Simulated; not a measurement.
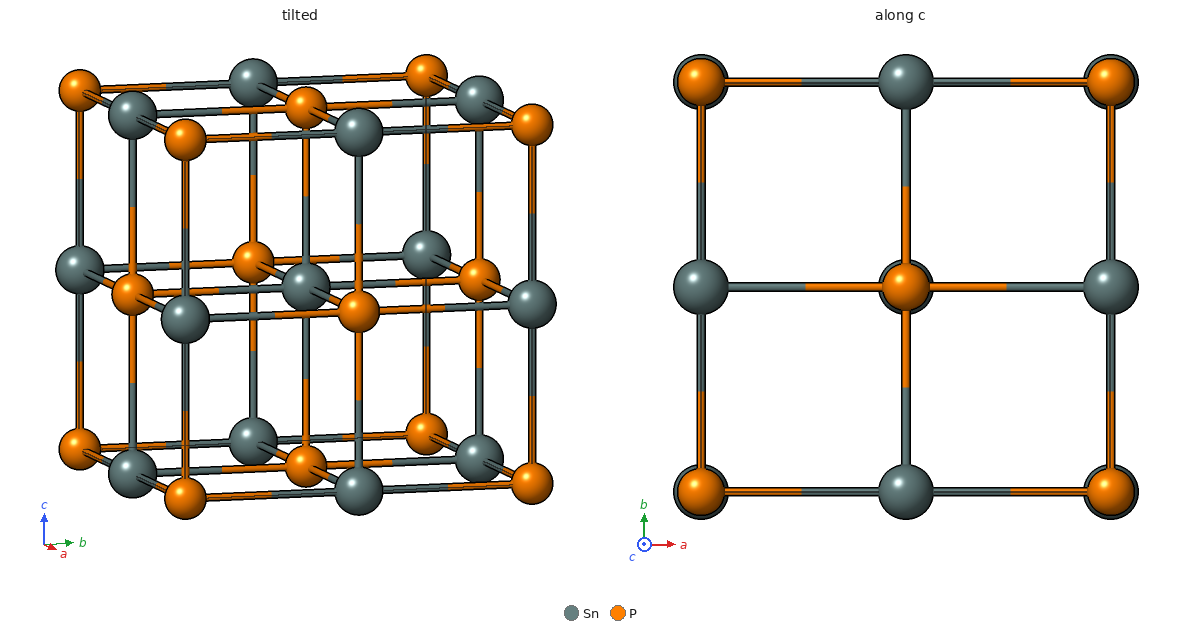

Shown here is a ball-and-stick view of the crystal, taken slightly off an axis and along the c axis. The box is the conventional unit cell; atoms on or close to its faces, edges and corners are drawn wherever they repeat. Cell: a = 5.59 Å, b = 5.59 Å, c = 5.59 Å, α = 90.00°, β = 90.00°, γ = 90.00°.

The model was built from a structure listed in the Materials Project. Earlier steps of the study may have refined or changed the cell and positions. It went into a calculation with the program.

Question: What can be read from this drawing?

Answer: The structure is one of SnP. Space group: Fm-3m (No. 225). Lattice: face-centred cubic. It belongs to the family called rock salt (NaCl type). The cell has 8 atoms, namely 4 Sn, 4 P. The coordination shell of Sn holds six P in an octahedral arrangement at about 2.8 Å. About every P there are six Sn in an octahedral arrangement at about 2.8 Å. The bonds build a three-dimensional framework.

Run with an electronic-structure code, DFT r2SCAN, scalar-relativistic, plane waves, PAW and these settings: plane waves up to 500 eV, k-points about 0.11 Å⁻¹ apart, Gaussian smearing of 0.1 eV, no spin polarisation.

Question: Is the electronic structure metallic or gapped?

Answer: No gap: in this calculation bands cross the Fermi level.

Question: How charged are the atoms, by the Bader scheme?

Answer: Sn +0.92 e; P -0.92 e.

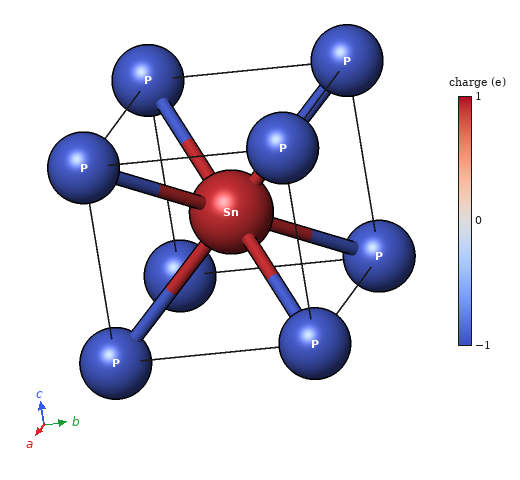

The atoms coloured by those charges. The run's cell of 2 atoms is drawn, so axes and origin can differ from the first picture.

Question: Is this the optimised geometry for these settings?

Answer: No. All forces vanish to within 0.01 eV/Å. The pressure is -1.7 GPa, so the cell would contract.

Time and hardware: the r2SCAN single point behind this (2 atoms in its input) took 35 s (wall time) on one thread of Intel Xeon at 2.7 GHz, with a peak memory of 0.57 GiB. Launch command: `dft run input.yaml --threads 1 --pin off --max-ram 2560MiB --backend cpu --events-out ev --progress --plain --runs-dir out`. The host was shared, and the program was a development build.
